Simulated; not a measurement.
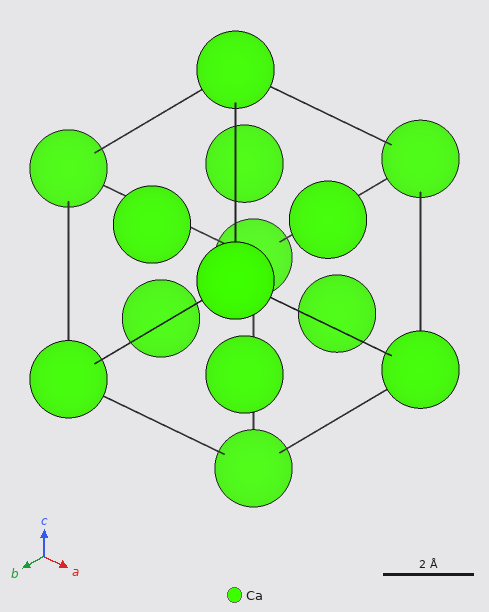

The starting point is solid Ca (set up in Fm-3m). A spheres-only model of the conventional cell (4 times the calculation's cell), seen from a free direction. Lengths and directions refer to the drawn axes.

These are results of DFT, PBEsol, all-electron PAW with datasets made for the crystal, scalar-relativistic, not measurements. (plane-wave cutoff 200 eV; k-point mesh 11 × 11 × 11; occupations fermi dirac; smearing width 0.05 eV; no spin polarisation)

Now this is done to it. The cell is strained by 0.0 % along c and −2.0 % across it (volume −4.0 %), the atoms keeping their fractional coordinates. No relaxation follows.

Question: Predict the response.

Answer: It lowers the energy by 9.2 meV per atom. Pressure: −1.2 GPa before, −0.6 GPa after. The principal stresses (compression positive) are −0.7 GPa along c and −0.5 GPa across it. All forces vanish by symmetry. Near-neighbour distances before and after: Ca–Ca 3.952 → 3.873 to 3.912 Å. The space group (tolerance 0.01 Å) goes from Fm-3m (No. 225) to I4/mmm (No. 139).

Drawn alike, the variant:

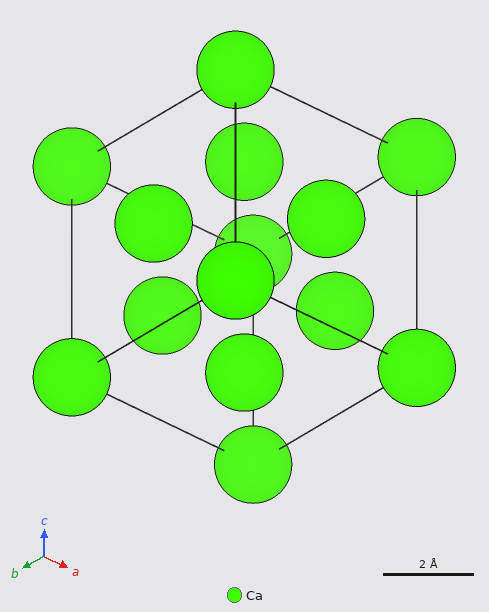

Timing: of two timed runs behind this, the shorter took 3.6 s of wall time and the longer 4.4 s, on one thread of Arm Neoverse V2. Launch command: `dft run input.yaml --threads 1 --pin off --max-ram 3072MiB --backend cpu --events-out ev --progress --plain --runs-dir out`. The hosts were shared, and the program was a development build.
